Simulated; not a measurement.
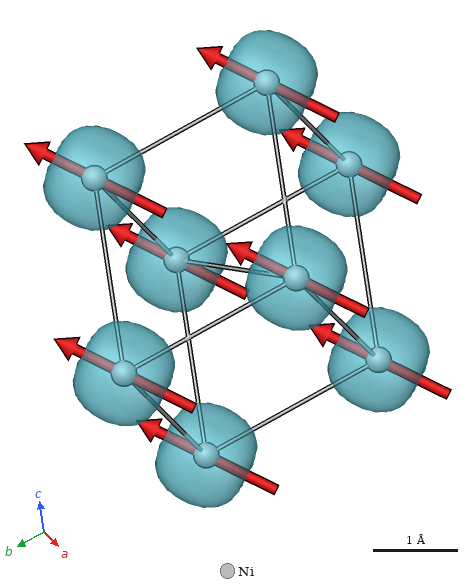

Ni. Isosurface of the size of the magnetisation density at 0.15 e/Å³ (cyan), with the spin moments of the magnetic sites as arrows; seen at an oblique angle.

Space group I4/mmm; a cell that goes back to a database of computed crystals (as listed there, or changed since), not necessarily the ambient phase.

All numbers below come from DFT, PBE, PAW with the program's default frozen-core files, fully relativistic files with spin-orbit coupling.

The density is the valence pseudo-density of a PAW calculation; it isn't the true density close to the nuclei.

```
Ni
1.0
    -1.35684    1.35684    1.43906
     1.35684   -1.35684    1.43906
     1.35684    1.35684   -1.43906
Ni
1
Direct
  0.00000 0.00000 0.00000
```

> Describe the magnetic structure.

Spin moments: Ni 0.6 μB. There is one magnetic site in the cell, along [0 1 1] of the cell.

Time and hardware: the run behind this took 43 s of wall time on 2 threads of Arm Neoverse V1, with a peak memory of 0.55 GiB. The host was shared, and the program was a development build.
